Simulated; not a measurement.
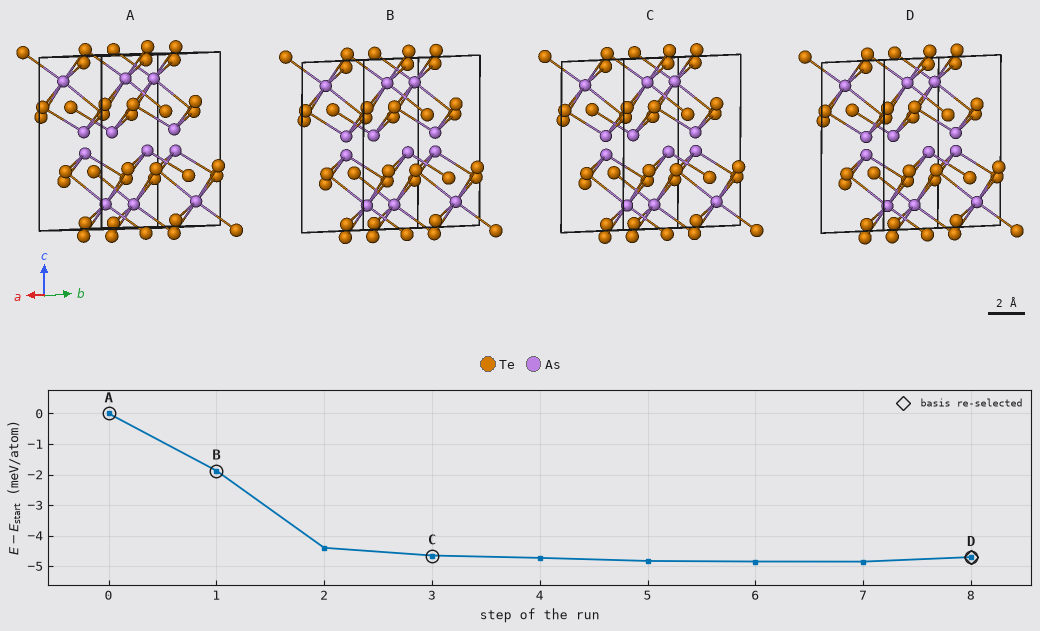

Frames of a relaxation of solid Te3As2 (set up in C2/m), marked on the history of the run. Style: ball-and-stick. Shown: the conventional cell (2 times the calculation's cell), from a free direction. Lengths and directions refer to the drawn axes.

Method: DFT PBEsol, scalar-relativistic, plane waves, PAW.

The input:
```yaml
crystal:
  lattice:
    - [7.17865, -2.00995, 0.0]
    - [7.17865, 2.00995, 0.0]
    - [-0.88117, 0.0, 9.8597]
  atoms:
    - { symbol: Te, position: [0.0289, 0.0289, 0.2868] }
    - { symbol: Te, position: [0.9711, 0.9711, 0.7132] }
    - { symbol: Te, position: [0.7777, 0.7777, 0.339] }
    - { symbol: Te, position: [0.2223, 0.2223, 0.661] }
    - { symbol: Te, position: [0.3744, 0.3744, 0.0355] }
    - { symbol: Te, position: [0.6256, 0.6256, 0.9645] }
    - { symbol: As, position: [0.2026, 0.2026, 0.1408] }
    - { symbol: As, position: [0.7974, 0.7974, 0.8592] }
    - { symbol: As, position: [0.6133, 0.6133, 0.4406] }
    - { symbol: As, position: [0.3867, 0.3867, 0.5594] }
basis:
  ecutwfc: 420
kpoints:
  mp_grid: { grid: [10, 10, 4] }
hamiltonian:
  xc: pbesol
scf:
  occupations: { method: gaussian, width: 0.02 }
output:
  forces: true
  stress: true
  eigenvalues: true
  write_density: true
  write_potential: true
  elf: true
  volumetric_format: npy
relax:
  adjacent_minimum: "off"
  f_tol: 0.005
  max_steps: 80
  cell: { stress_tol: 0.05 }
```

Run as
```bash
dft run input.yaml --threads 4 --pin off --max-ram 10240MiB --backend cpu --events-out ev --progress --plain --runs-dir out
```

Describe the path.

Answer. The largest moves relative to the cell, 0.074 Å, are those of As9 and As10. As9 goes along [1 0 3]. Largest moves by element: As 0.074 Å, Te 0.057 Å. Cell: a 14.357 → 14.142 Å (−1.5 %), b 4.020 → 4.025 Å (+0.1 %), c 9.899 → 9.742 Å (−1.6 %), β 95.1° → 96.1°. Volume −3.1 %. Among the contacts that change: Te1–As7 2.992 → 2.924 Å, Te3–As9 2.647 → 2.672 Å, Te5–As7 2.762 → 2.785 Å, Te1–As9 2.738 → 2.761 Å. The space group stays C2/m (No. 12). The energy falls by 4.7 meV per atom in 7 accepted moves (8 points after the start). Largest force component: 0.16 eV/Å at the start, 0.0028 eV/Å at the end. Pressure: −0.74 GPa at the start and 0.00 GPa at the end. At 1 point the geometry stayed and the basis and grid were re-selected for the new cell (energy shift of 0.1 meV per atom at most each time). The run took 3 min on 4 threads of AMD EPYC 9R45 96-Core Processor (Zen 5), with other jobs on the host, peak memory 2.4 GiB. Energy changes below include the shifts from bases selected anew. From step 0 to 1: Te atoms move most (0.09 Å), volume −4.9 %, energy −1.9 meV per atom. From step 1 to 3: Te atoms move most (0.04 Å), volume +2.1 %, energy −2.8 meV per atom. From step 3 to 8: As atoms move most (0.03 Å), volume −0.2 %, energy −0.1 meV per atom.
